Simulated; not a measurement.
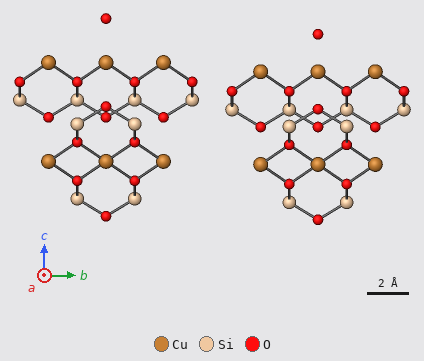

Two geometries of a crystal of CuSiO₃ (set up in Pmma), drawn at one scale. One is the start of a relaxation, the other its converged end. Style: ball-and-stick. Shown: the atoms within 5.0 Å of the atom that moves most (axes of the cell of the calculation), along the a axis.

Level of theory: Kohn-Sham DFT of a periodic cell, PBEsol with D3(BJ)-ATM, built-in PAW. (plane-wave cutoff 420 eV; k-point mesh 3 × 9 × 6; occupations fermi-dirac; smearing width 0.05 eV; no spin polarisation; cell and atoms relaxed; force threshold 0.01 eV/Å; at most 40 steps)

Question: Which geometry has the lower energy?

Answer: The right one is the relaxed one. The run lets cell and atoms move. Over 9 accepted moves (13 points after the start) the energy falls by 17.0 meV per atom. The largest force component goes from 0.46 to 0.0019 eV/Å. The pressure goes from −4.75 to −0.01 GPa. The line search rejected the trial step at point 3 of the run, counted from 0. At 3 points the geometry stayed and the basis and grid were re-selected for the new cell (energy shift of 2.8 meV per atom at most each time). The largest moves relative to the cell, 0.19 Å, are those of O atoms. Largest moves by element: O 0.19 Å, Si 0.14 Å. Cu stays in place. The drawn cell changes as follows: a 8.958 → 8.565 Å (−4.4 %), b 2.860 → 2.853 Å (−0.3 %), c 4.918 → 4.615 Å (−6.2 %); the volume changes by −10.5 %. Near-neighbour distances that change, for instance: Cu–O 1.931 → 1.899 Å, O–Si 1.674 → 1.668 Å. The space group stays Pmma (No. 51). Cost: 25 s on 4 threads of AMD EPYC 9R45 96-Core Processor (Zen 5), on a shared host, peak memory 0.64 GiB.
